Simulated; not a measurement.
# Rb3AuO: from the listed structure to its properties

This session takes Rb3AuO and sets out to find the equilibrium cell, compute bands, density of states and charges, get the carriers' masses and fit an equation of state.

Program: an electronic-structure code. Level of theory: DFT r2SCAN, scalar-relativistic, plane waves, PAW. These are calculated values, not measurements.

## (1) Starting point

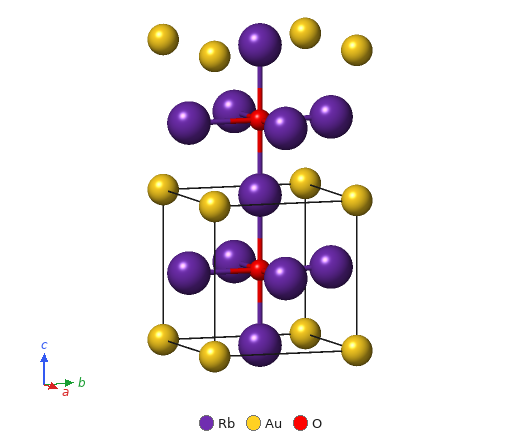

Start, viewed slightly off an axis; rubidium purple, gold amber, oxygen red. 1×1×2 cells are drawn. Atoms on the faces are drawn again on the opposite ones.

As a file:

```cif
data_structure
_symmetry_space_group_name_H-M 'P 1'
_symmetry_Int_Tables_number 1
_cell_length_a 5.5010
_cell_length_b 5.5010
_cell_length_c 5.5010
_cell_angle_alpha 90.000
_cell_angle_beta 90.000
_cell_angle_gamma 90.000
_cell_volume 166.47
loop_
_atom_site_label
_atom_site_type_symbol
_atom_site_fract_x
_atom_site_fract_y
_atom_site_fract_z
_atom_site_occupancy
Rb1 Rb 0.50000 0.50000 0.00000 1
Rb2 Rb 0.00000 0.50000 0.50000 1
Rb3 Rb 0.50000 0.00000 0.50000 1
Au1 Au 0.00000 0.00000 0.00000 1
O1 O 0.50000 0.50000 0.50000 1
```

The structure comes from the Crystallography Open Database.

## (2) Probe: one point at the start

File input.yaml:

```yaml
crystal:
  lattice:
    - [5.501, 0.0, 0.0]
    - [0.0, 5.501, 0.0]
    - [0.0, 0.0, 5.501]
  atoms:
    - { symbol: Rb, position: [0.5, 0.5, 0.0] }
    - { symbol: Rb, position: [0.0, 0.5, 0.5] }
    - { symbol: Rb, position: [0.5, 0.0, 0.5] }
    - { symbol: Au, position: [0.0, 0.0, 0.0] }
    - { symbol: O, position: [0.5, 0.5, 0.5] }
basis:
  ecutwfc: 500
kpoints:
  mp_grid: { grid: [4, 4, 4] }
hamiltonian:
  xc: r2scan
scf:
  occupations: { method: gaussian, width: 0.1 }
output:
  forces: true
  stress: true
  eigenvalues: true
```

Launch:

```
$ dft run input.yaml --threads 1 --pin off --max-ram 2560MiB --backend cpu --events-out ev --progress --plain --runs-dir out
```

The program printed, cut to the lines that bear on the results:

```text
[...]
SCF converged after 8 iterations
Free energy (F): -23567.236600 eV
[...]
E sigma→0 (E₀):  -23567.236076 eV
Entropy (-TS):   -0.001048 eV (-0.210 meV/atom)
Fermi energy:    6.003812 eV
[...]
--- Forces (eV/Å), atoms counted from 1 ---
  atom   1  Rb    -0.00000000    -0.00000000    -0.00000000
  atom   2  Rb     0.00000000     0.00000000     0.00000000
  atom   3  Rb    -0.00000000     0.00000000     0.00000000
  atom   4  Au    -0.00000000     0.00000000     0.00000000
  atom   5  O      0.00000000    -0.00000000     0.00000000
[...]
--- Stress (GPa, compression-positive) ---
        0.086685       0.000000       0.000000
        0.000000       0.086685       0.000000
        0.000000       0.000000       0.086685
  P = ⅓ Tr σ = 0.0867 GPa (0.867 kbar)
--- Band table (eV; the first three rows and the last of 10) ---
[...]
```

Run time: 9.9 s. Hardware: 1 thread of Arm Neoverse V2, shared host; peak memory 0.78 GiB.

The probe gives pressure 0.1 GPa, largest force 0.00 eV/Å, gap on this mesh 0.28 eV. By this gap the next run takes a mesh of 8×8×8 and a smearing of 0.01 eV.

## (3) The relaxation

input.yaml: that of step 2 with these lines changed.

```diff
@@ -14,3 +14,3 @@
 kpoints:
-  mp_grid: { grid: [4, 4, 4] }
+  mp_grid: { grid: [8, 8, 8] }
 hamiltonian:
@@ -18,3 +18,3 @@
 scf:
-  occupations: { method: gaussian, width: 0.1 }
+  occupations: { method: gaussian, width: 0.01 }
 output:
@@ -23 +23,6 @@
   eigenvalues: true
+relax:
+  adjacent_minimum: "off"
+  f_tol: 0.005
+  max_steps: 80
+  cell: { stress_tol: 0.05 }
```

Launch:

```
$ dft run input.yaml --threads 1 --pin off --max-ram 2560MiB --backend cpu --events-out ev --progress --plain --runs-dir out
```

The program printed, cut to the lines that bear on the results:

```text
Warning: RAYON_NUM_THREADS=1 ignored (pool sized by the plan → 1); use --threads N
[...]
Pseudopotentials: kind: paw
Pseudopotential: Rb, paw, valence charge 9, recommended cutoff 500 eV (meta_gga), Rb.paw
Pseudopotential: Au, paw, valence charge 19, recommended cutoff 500 eV (meta_gga), Au.paw
Pseudopotential: O, paw, valence charge 6, recommended cutoff 500 eV (meta_gga), O.paw
Functional definition: r2SCAN
[...]
Crystal: 5 atoms, lattice volume = 166.466 Å³
[...]
  cell:  # Å, volume = 166.9723 Å³
    - [5.506573627276442, -2.407412430484045e-35, -5.617295671129437e-35]
    - [-8.024708101613482e-36, 5.506573627276442, 0.0]
    - [8.024708101613482e-36, 0.0, 5.506573627276442]
  atoms:
    - { symbol: Rb, position: [0.5, 0.5, 7.147985765843677e-36] }
    - { symbol: Rb, position: [4.813949597404923e-36, 0.5, 0.5] }
    - { symbol: Rb, position: [0.5, 3.865747403976682e-36, 0.5] }
    - { symbol: Au, position: [-1.342070796852282e-35, -4.157501925031526e-36, -3.063422471075861e-36] }
    - { symbol: O, position: [0.5, 0.5, 0.5] }
```

Run time: 85 s. Hardware: 1 thread of Arm Neoverse V2, shared host; peak memory 0.89 GiB.

Step by step:

```
step  energy from step 1 (eV/cell)  largest force component (eV/Å)  pressure (GPa)  volume (Å³)
   1                        0.0000                          0.0000            0.08       166.47
   2                       -0.0001                          0.0000            0.02       166.97
   3                       -0.0002                          0.0000            0.03       166.97
```

Step 1 is the start. Step 3 repeats the geometry before it on a plane-wave basis chosen anew for that cell, so its energy need not be comparable with the rows above.

|  | before | after | change |
| --- | --- | --- | --- |
| a (Å) | 5.501 | 5.507 | +0.1 % |
| b (Å) | 5.501 | 5.507 | +0.1 % |
| c (Å) | 5.501 | 5.507 | +0.1 % |
| volume (Å³/atom) | 33.29 | 33.39 | +0.3 % |
| shortest distance (Å) | 2.751 | 2.753 | +0.1 % |
| space group (0.01 Å) | Pm-3m | Pm-3m | same |

The run keeps the 48 symmetry operations of the start, so it could not have lowered the symmetry.

## (4) A further run, with the input changed

File input.yaml:

```yaml
crystal:
  lattice:
    - [5.5065736273, 0.0, 0.0]
    - [0.0, 5.5065736273, 0.0]
    - [0.0, 0.0, 5.5065736273]
  atoms:
    - { symbol: Rb, position: [0.5, 0.5, 0.0] }
    - { symbol: Rb, position: [0.0, 0.5, 0.5] }
    - { symbol: Rb, position: [0.5, 0.0, 0.5] }
    - { symbol: Au, position: [0.0, 0.0, 0.0] }
    - { symbol: O, position: [0.5, 0.5, 0.5] }
basis:
  ecutwfc: 500
kpoints:
  mp_grid: { grid: [8, 8, 8] }
hamiltonian:
  xc: r2scan
scf:
  occupations: { method: gaussian, width: 0.01 }
  convergence: { dr2_threshold: 1.0e-20 }
  max_iter: 100
output:
  forces: true
  eigenvalues: true
  stress: true
```

Launch:

```
$ dft run input.yaml --threads 1 --pin off --max-ram 2560MiB --backend cpu --events-out ev --progress --plain --runs-dir out
```

The program printed, cut to the lines that bear on the results:

```text
Warning: RAYON_NUM_THREADS=1 ignored (pool sized by the plan → 1); use --threads N
[...]
[... 5 set-up lines as earlier in the session ...]
[...]
Crystal: 5 atoms, lattice volume = 166.972 Å³
[...]
  atom   2  Rb     0.00000000     0.00000000     0.00000000
  atom   3  Rb    -0.00000000     0.00000000    -0.00000000
  atom   4  Au     0.00000000     0.00000000    -0.00000000
  atom   5  O      0.00000000    -0.00000000    -0.00000000
[...]
--- Stress (GPa, compression-positive) ---
        0.025099       0.000000       0.000000
       -0.000000       0.025099       0.000000
        0.000000       0.000000       0.025099
  P = ⅓ Tr σ = 0.0251 GPa (0.251 kbar)
--- Band table (eV; the first three rows and the last of 35) ---
[...]
```

It took 41 s on 1 thread of Arm Neoverse V2, shared host; peak memory 0.86 GiB.

## (5) Can this result be trusted?

This run ends as converged. That alone doesn't make the input a sound one.

The suspect setting: scf.convergence.dr2_threshold is 1.0e-20. What could go wrong: threshold needlessly tight. Here it did no harm, as the sound run's energy shows (within 1 meV an atom).

The way back: delete scf.convergence.dr2_threshold (the default then holds).

```tsv
run	ending	energy change	pressure (GPa)	gap (eV)	force (eV/Å)	cycles	time
step 3	converged	0	0.0	0.29	0.00	-	85 s
altered	converged	0.0 meV/atom	0.0	0.29	0.00	18	41 s
```

The changed convergence setting doesn't alter the result here (within 0.5 meV/atom).

## (6) Static run: bands, density of states and charges

File input.yaml:

```yaml
crystal:
  lattice:
    - [5.5065736273, 0.0, 0.0]
    - [0.0, 5.5065736273, 0.0]
    - [0.0, 0.0, 5.5065736273]
  atoms:
    - { symbol: Rb, position: [0.5, 0.5, 0.0] }
    - { symbol: Rb, position: [0.0, 0.5, 0.5] }
    - { symbol: Rb, position: [0.5, 0.0, 0.5] }
    - { symbol: Au, position: [0.0, 0.0, 0.0] }
    - { symbol: O, position: [0.5, 0.5, 0.5] }
basis:
  ecutwfc: 500
kpoints:
  mp_grid: { grid: [8, 8, 8] }
  band_path:
    path:
      - [[0.0, 0.0, 0.0], [0.0, 0.5, 0.0], [0.5, 0.5, 0.0], [0.0, 0.0, 0.0], [0.5, 0.5, 0.5], [0.0, 0.5, 0.0]]
      - [[0.5, 0.5, 0.5], [0.5, 0.5, 0.0]]
    npoints: 14
hamiltonian:
  xc: r2scan
scf:
  occupations: { method: gaussian, width: 0.01 }
  n_extra_bands: 12
output:
  forces: true
  stress: true
  eigenvalues: true
  populations: true
  dos: { projected: true, de: 0.02, nscf_kmesh: { grid: [12, 12, 12] } }
  bader: true
  write_density: true
  write_potential: true
  elf: true
  volumetric_format: npy
```

Launch:

```
$ dft run input.yaml --threads 1 --pin off --max-ram 2560MiB --backend cpu --events-out ev --progress --plain --runs-dir out
```

The program printed:

```text
Warning: RAYON_NUM_THREADS=1 ignored (pool sized by the plan → 1); use --threads N
scf.n_extra_bands = 12 over 26 filled bands (N_el = 52.0): the run solves 38 bands
Engine: dft, aarch64-unknown-linux-gnu
[... 5 set-up lines as earlier in the session ...]
  parameter k0 = 0.174
  parameter k1 = 0.065
  parameter a1 = 4.9479
  exchange = r2scan_x(k0 = k0, k1 = k1, a1 = a1)
  correlation = r2scan_c
Crystal: 5 atoms, lattice volume = 166.972 Å³
Basis set: ecut = 500 eV, 4169 PW (Γ), exchange–correlation on 180×180×180 points (64 copies of the dense FFT grid, shifted against one another)
Bands: 38, of which v1, the nominal top of the filled ones, is band 26 counted from 1 (25 counted from 0)
Symmetry: 48 space group operations
Space group: Pm-3m (ITA 221), of the structure as read, at distance tolerance 5.5e-5 Å
k-points: 35 of 512
Non-local potential: Rb, projectors of the file, l = 0: 3, l = 1: 2, l = 2: 2
Non-local potential: Au, projectors of the file, l = 0: 3, l = 1: 2, l = 2: 2, l = 3: 1
Non-local potential: O, projectors of the file, l = 0: 2, l = 1: 2, l = 2: 1
PAW form: soft (Blöchl's): semilocal exchange-correlation on the pseudo side does not see the compensation charge
PAW frozen core: Rb, regenerated for the run's functional (the file was generated under x = pbe(κ = 0.804, μ = 0.2195149727645171), c = pbe(β = 0.06672455060314922))
PAW frozen core: Au, regenerated for the run's functional (the file was generated under x = pbe(κ = 0.804, μ = 0.2195149727645171), c = pbe(β = 0.06672455060314922))
PAW frozen core: O, regenerated for the run's functional (the file was generated under x = pbe(κ = 0.804, μ = 0.2195149727645171), c = pbe(β = 0.06672455060314922))
PAW one-centre angular grid: Rb, 302 points (default); XC on 160 Gauss nodes
PAW one-centre angular grid: Au, 590 points (default); XC on 160 Gauss nodes
PAW one-centre angular grid: O, 302 points (default); XC on 160 Gauss nodes
Initial density: superposition of atomic densities (neutral atoms: chi_scale 0, normalization atom), corrected by the library's trained network
Initial wavefunctions: pseudopotential atomic-orbital guess
Functional: x = r2scan, c = r2scan; τ floored in thin density (d = 2e-4 eV/Å³)
SCF iter   1: F=—  HF=-23567.197367 eV  |F-HF|=—  |Δ(HF+E_count)|=         —  Δρ=9.09e-3  dr2=2.11e-1  dr2_τ=7.62e-2  ethr=1.77e-3  ⟨swp⟩=7.7  Hψ=6585  notcnv=0  defer=35
preconditioner: auto → Resta (q_TF=auto, 2.246 Å⁻¹)  ε∞=3.0  [insulator: Δε(μ)=0.699 eV  Ē_g=12.664 eV  σ=0.010 eV  W_gap=1.00  n_scr=26 (ndim 8)  ℏωp=17.7 eV  f_vac=0.065  D(μ)=0.00/eV (n_scr^D=0)  ε∞_Penn≈3.0]
SCF iter   2: F=—  HF=-23567.246102 eV  |F-HF|=—  |Δ(HF+E_count)|=   4.87e-2  Δρ=6.89e-3  dr2=4.67e-2  dr2_τ=1.54e-2  ethr=4.06e-4  ⟨swp⟩=2.5  Hψ=2575  notcnv=0  defer=152
SCF iter   3: F=—  HF=-23567.240505 eV  |F-HF|=—  |Δ(HF+E_count)|=   5.60e-3  Δρ=2.01e-3  dr2=7.65e-3  dr2_τ=6.26e-4  ethr=8.98e-5  ⟨swp⟩=2.3  Hψ=2131  notcnv=0  defer=152
SCF iter   4: F=—  HF=-23567.239472 eV  |F-HF|=—  |Δ(HF+E_count)|=   1.03e-3  Δρ=1.00e-3  dr2=1.03e-3  dr2_τ=2.28e-4  ethr=1.47e-5  ⟨swp⟩=2.1  Hψ=1785  notcnv=0  defer=152
SCF iter   5: F=—  HF=-23567.239360 eV  |F-HF|=—  |Δ(HF+E_count)|=   1.11e-4  Δρ=2.55e-4  dr2=1.00e-4  dr2_τ=5.82e-6  ethr=1.98e-6  ⟨swp⟩=2.0  Hψ=2289  notcnv=0  defer=154
SCF iter   6: F=—  HF=-23567.239378 eV  |F-HF|=—  |Δ(HF+E_count)|=   1.80e-5  Δρ=9.07e-5  dr2=2.15e-5  dr2_τ=1.48e-6  ethr=1.93e-7  ⟨swp⟩=2.0  Hψ=1841  notcnv=0  defer=154
SCF iter   7: F=—  HF=-23567.239300 eV  |F-HF|=—  |Δ(HF+E_count)|=   7.82e-5  Δρ=1.13e-5  dr2=3.30e-7  dr2_τ=2.22e-8  ethr=4.13e-8  ⟨swp⟩=2.0  Hψ=1281  notcnv=0  defer=154
SCF iter   8: F=-23567.239300 eV  HF=-23567.239300 eV  |F-HF|=1.19e-8  |Δ(HF+E_count)|=   7.19e-8  Δρ=3.12e-6  dr2=2.67e-8  dr2_τ=1.64e-9  ethr=1.92e-10  ⟨swp⟩=17.4  Hψ=10263  notcnv=0
SCF 1 converged in 8 iterations: F = -23567.239300 eV  dr2 = 2.67e-8
NSCF: frozen V_eff on 86 k-points
NSCF: frozen V_eff on 84 k-points
SCF converged after 8 iterations
Free energy (F): -23567.239300 eV
Harris-Foulkes:  -23567.239300 eV  (|F-HF|=1.19e-8)
Internal energy: -23567.239300 eV  (E = F + TS)
E sigma→0 (E₀):  -23567.239300 eV
Fermi energy:    5.964274 eV
--- Per-component energies (eV) ---
  E_band       = -715.933637
  E_kinetic    = 1365.635227
  E_local      = -5226.464798  (includes V_loc(G=0)·N_el)
  E_nonlocal   = 638.609769
  E_hartree    = 1923.943101
  E_xc         = -667.326738
  E_vxc        = -870.162802  (∫ρ·V_xc dr)
  E_paw        = -17795.434733  (= ΣΔE_a)
  E_vpaw       = -525.948177  (= ΣTr[D̂ρ^β])
  E_aug_tail   = 0.001725  (compensation charges beyond the density's cutoff)
  E_vtau       = 54.510514  (kinetic-family band-sum trace: ∫τ·v_τ [+ j·A + Jᵃ·Aᵃ] dr)
  E_ewald      = -3805.553806
  E_core_change = -0.649047  (= ΣΔE_core)
  E_smearing   = -0.000000  (= −TS)
  E_closure    = 0.000000  (closes the sum)
  Σ components = -23567.239300   (vs F -23567.239300, Δ=0.00e0)
--- Forces (eV/Å), atoms counted from 1 ---
  atom   1  Rb     0.00000000    -0.00000000     0.00000000
  atom   2  Rb     0.00000000    -0.00000000     0.00000000
  atom   3  Rb     0.00000000    -0.00000000     0.00000000
  atom   4  Au    -0.00000000     0.00000000    -0.00000000
  atom   5  O      0.00000000     0.00000000     0.00000000
  max |Σ_I F_I| component: 1.08e-28 eV/Å
--- Stress (GPa, compression-positive) ---
        0.025207       0.000000       0.000000
       -0.000000       0.025207       0.000000
        0.000000       0.000000       0.025207
  P = ⅓ Tr σ = 0.0252 GPa (0.252 kbar)
--- Band table (eV; the first three rows and the last of 35) ---
  k-point 0: bands = ["-101.1740", "-52.0468", "-52.0468", "-52.0468", "-22.3876", "-22.2682", "-22.2682", "-9.8890", "-6.2872", "-6.2872", "-6.2872", "-5.9912", "-5.9912", "-5.9912", "-5.4790", "-5.4790", "-5.4790", "2.0543", "2.0543", "2.0809", "2.1259", "2.1259", "2.1259", "5.8174", "5.8174", "5.8174", "8.9631", "8.9631", "9.1889", "9.1889", "9.1889", "10.2215", "10.2215", "10.2215", "10.3485", "13.3851", "13.4406", "13.4406"]
  k-point 1: bands = ["-101.1740", "-52.0468", "-52.0468", "-52.0468", "-22.3835", "-22.2720", "-22.2681", "-9.9098", "-6.2741", "-6.2741", "-6.2650", "-5.9967", "-5.9967", "-5.9951", "-5.4886", "-5.4886", "-5.4603", "2.0622", "2.0640", "2.1267", "2.1328", "2.1328", "2.1578", "5.6881", "5.8048", "5.8048", "8.1085", "8.9821", "8.9821", "9.0755", "9.5549", "10.2600", "10.5265", "10.5265", "11.0029", "13.2277", "13.3779", "13.5272"]
  k-point 2: bands = ["-101.1740", "-52.0468", "-52.0468", "-52.0468", "-22.3721", "-22.2827", "-22.2680", "-9.9582", "-6.2385", "-6.2385", "-6.2193", "-6.0139", "-6.0139", "-6.0045", "-5.5123", "-5.5123", "-5.4074", "2.0813", "2.0853", "2.1288", "2.1495", "2.1495", "2.3653", "5.3930", "5.7754", "5.7754", "7.1294", "8.6614", "8.6614", "9.3953", "9.9333", "10.3657", "11.1468", "11.1468", "11.9309", "12.7855", "13.1467", "13.6616"]
  k-point 34: bands = ["-101.1740", "-52.0468", "-52.0468", "-52.0468", "-22.3052", "-22.3052", "-22.3052", "-10.2885", "-6.3631", "-6.3631", "-6.3631", "-5.7805", "-5.7805", "-5.7805", "-5.3286", "-5.2985", "-5.2985", "2.0974", "2.0974", "2.0974", "2.1809", "2.1809", "2.7402", "4.7453", "4.7453", "4.7453", "7.9346", "7.9346", "7.9346", "10.1767", "10.1767", "10.1767", "11.9079", "11.9079", "11.9079", "12.8464", "13.7905", "13.9733"]
--- Löwdin populations: 5 sites ---
  site symbol       q [e]
     0     Rb      8.2500
     1     Rb      8.2500
     2     Rb      8.2500
     3     Au     19.6036
     4      O      7.3372
  spilling = 0.005945 (of n_electrons = 52.000000)
--- Bader charges: 5 sites ---
  site symbol  charge [e]  shift [e]
     0     Rb      0.7754     0.0000
     1     Rb      0.7754     0.0000
     2     Rb      0.7754     0.0000
     3     Au     -0.8325     0.0000
     4      O     -1.4937     0.0000
  estimated error of the sums over rays = 2.8e-4 e
```

It took 2 min on 1 thread of Arm Neoverse V2, shared host; peak memory 0.9 GiB.

Site by site:

```tsv
atom	Löwdin electrons	Bader charge (e)	Bader volume (Å³)
Rb1	8.25	+0.78	30.0
Rb2	8.25	+0.78	30.0
Rb3	8.25	+0.78	30.0
Au4	19.60	-0.83	55.7
O5	7.34	-1.49	21.3
```

The Löwdin counts miss 0.31 of the 52 electrons, which the atomic orbitals do not span, so they are no charges.

From bands.tsv, the levels nearest the gap at the path's corners, in eV from the valence-band top:

```tsv
point	band 23	band 24	band 25	band 26	band 27	band 28	band 29	band 30
Γ	-3.69	0.00	0.00	0.00	3.15	3.15	3.37	3.37
X	-3.09	-0.81	-0.08	-0.08	0.29	2.53	2.53	4.28
M	-2.89	-0.99	-0.99	-0.18	1.20	1.20	2.21	4.96
Γ	-3.69	0.00	0.00	0.00	3.15	3.15	3.37	3.37
R	-3.08	-1.07	-1.07	-1.07	2.12	2.12	2.12	4.36
X	-3.09	-0.81	-0.08	-0.08	0.29	2.53	2.53	4.28
R	-3.08	-1.07	-1.07	-1.07	2.12	2.12	2.12	4.36
M	-2.89	-0.99	-0.99	-0.18	1.20	1.20	2.21	4.96
```

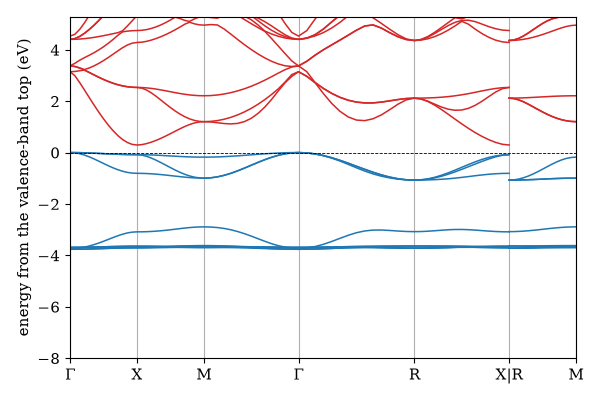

Bands along the path; filled bands blue, empty bands red. Deeper bands lie below the window drawn.

Counts of states by energy window (eV from the valence-band top), total and by projection:

| from | to | total | Rb 5s | Au 6s | Au 5d | O 2p |
| --- | --- | --- | --- | --- | --- | --- |
| -3 | -2 | 0.49 | 0.03 | 0.44 | 0.00 | 0.00 |
| -2 | -1 | 0.22 | 0.02 | 0.00 | 0.00 | 0.19 |
| -1 | 0 | 5.78 | 0.26 | 0.02 | 0.00 | 5.14 |
| 0 | 1 | 0.60 | 0.36 | 0.01 | 0.00 | 0.03 |
| 1 | 2 | 2.76 | 1.54 | 0.09 | 0.01 | 0.11 |
| 2 | 3 | 2.61 | 0.45 | 0.03 | 0.00 | 0.01 |
| 3 | 4 | 0.34 | 0.05 | 0.00 | 0.00 | 0.00 |
| 4 | 5 | 3.29 | 0.48 | 0.04 | 0.01 | 0.05 |
| 5 | 6 | 6.42 | 0.57 | 0.07 | 0.01 | 0.07 |

Below -3 eV lie 46 or so more states.

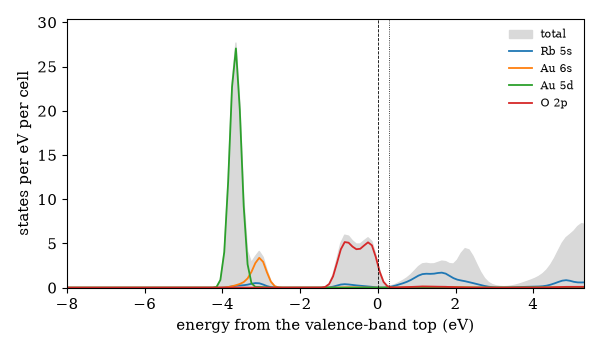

Total and projected density of states, smoothed over about 0.40 eV. The dotted line marks the lowest empty level found on the path.

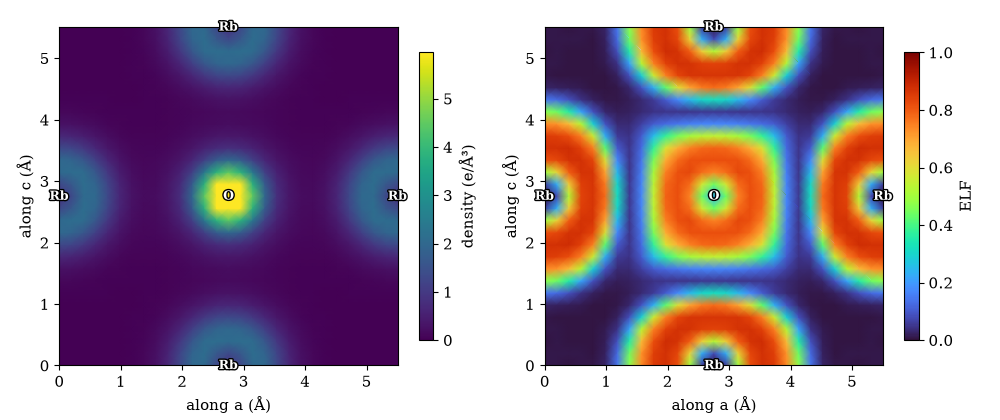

Density (left) and ELF (right) in a lattice plane of the grid's cell (edges 5.51 and 5.51 Å, at 0.500 of the third edge), which holds Rb and O. Only atoms in the plane are labelled; the density scale stops at 5.96 e/Å³. Both are smooth fields of the valence electrons: close to the nuclei they are not physical.

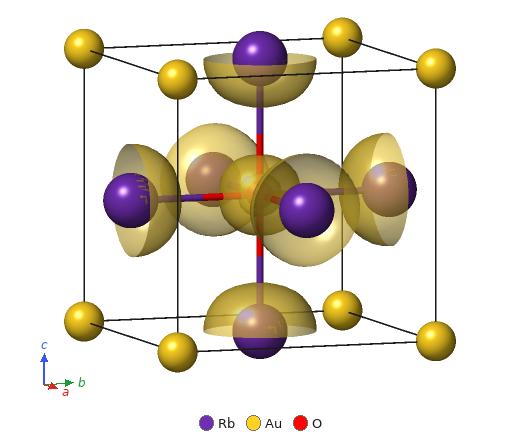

Surface of ELF = 0.77, drawn in one cell.

Maxima of ELF outside the ion cores: 0.83 in the shell around O, 0.7 Å from O.

(Continued in part 2 of 2.)
